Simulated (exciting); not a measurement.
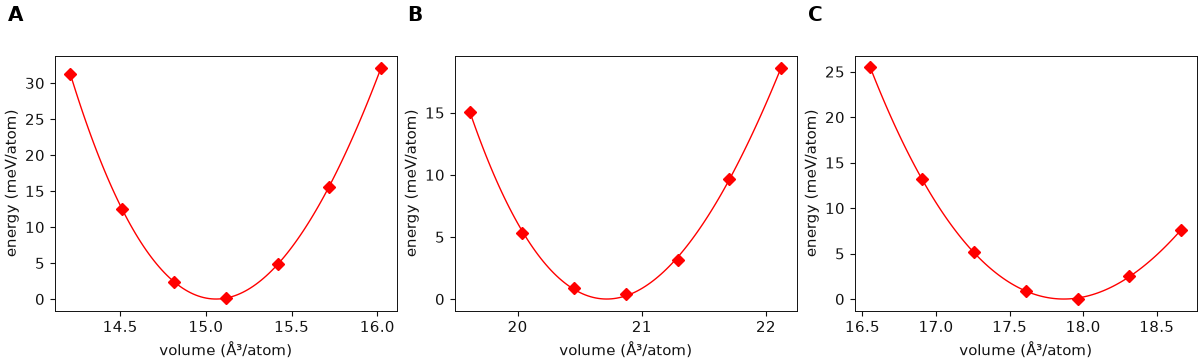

Each panel shows the energy against volume for one of these solids: CdS, Fm-3m (No. 225); MgS, Fm-3m (No. 225); TiRh, Pm-3m (No. 221).

How it was computed, with exciting sodium: all-electron LAPW DFT, no spin polarisation; energies at scaled volumes of the given cell, shape and fractions fixed, counted from the fit's minimum, third-order Birch-Murnaghan fit. Level: PBE.

Question: Which panel belongs to which solid?

Answer: A is TiRh (energy from 0.11 meV/atom to 32.16 meV/atom, V0 15.06 Å³/atom, B0 188 GPa); B is CdS (energy from 0.41 meV/atom to 18.63 meV/atom, V0 20.72 Å³/atom, B0 72.7 GPa); C is MgS (energy from 0.01 meV/atom to 25.46 meV/atom, V0 17.87 Å³/atom, B0 73.9 GPa).

Cost: 21 of the runs behind this (PBE equation of state; inputs of 2 atoms) took 50 s to 2.2 min of wall time each (median 64 s), on one thread of Arm Neoverse V1. The hosts were shared with other jobs, which can slow a run.
